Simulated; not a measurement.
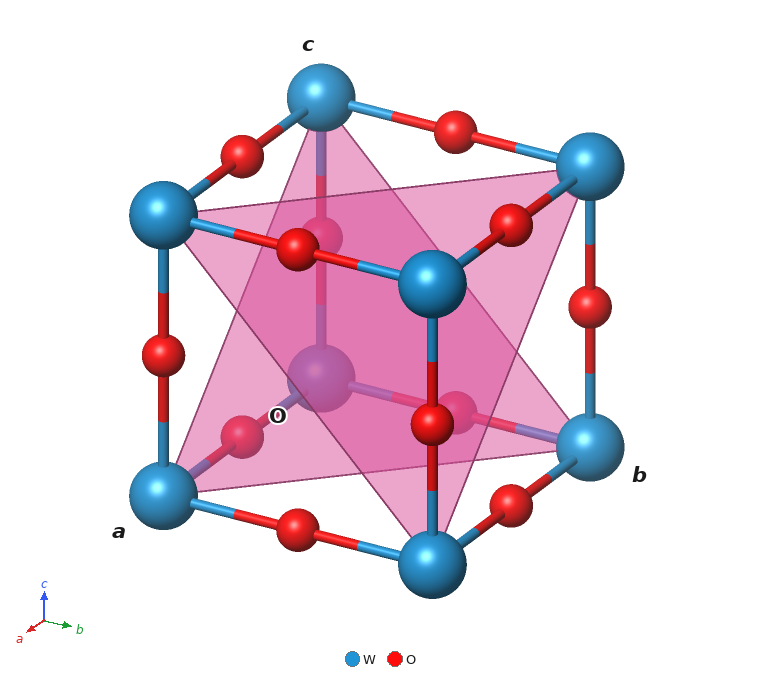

Crystal: WO₃, the input geometry of an electronic-structure calculation (not necessarily at equilibrium). Every member of one family of equally spaced planes, hx + ky + lz = a whole number, that cuts the unit cell is shaded (one member passes through the origin O, touching the cell only at an edge or corner). Geometry calculated from the standardised cell; symmetry tolerance 0.002 Å.

a = 3.806 Å, b = 3.806 Å, c = 3.806 Å, α = 90.00°, β = 90.00°, γ = 90.00°.

### What are the Miller indices?

(1 1 1); the opposite sign names the same planes. The member next to the origin meets the axes a at 1, b at 1, c at 1.

### What is the spacing?

d = 2.198 Å.

### Which atoms of the cell lie in these planes (within 0.03 Å)?

The W atom.

### The space group is Pm-3m (No. 221). How many reflections hkl are equivalent to this one (itself included), and does it occur?

8 reflections are equivalent in the Laue class m-3m. The space group allows the reflection.

Cost: the PBEsol single point behind this (16 atoms in its input) needed 1.1 s on 4 threads (processor not recorded). Command: `dft run input.yaml --threads 4 --pin off --max-ram 5120MiB --backend cpu --events-out ev --progress --plain --runs-dir out`. The program was a development build.
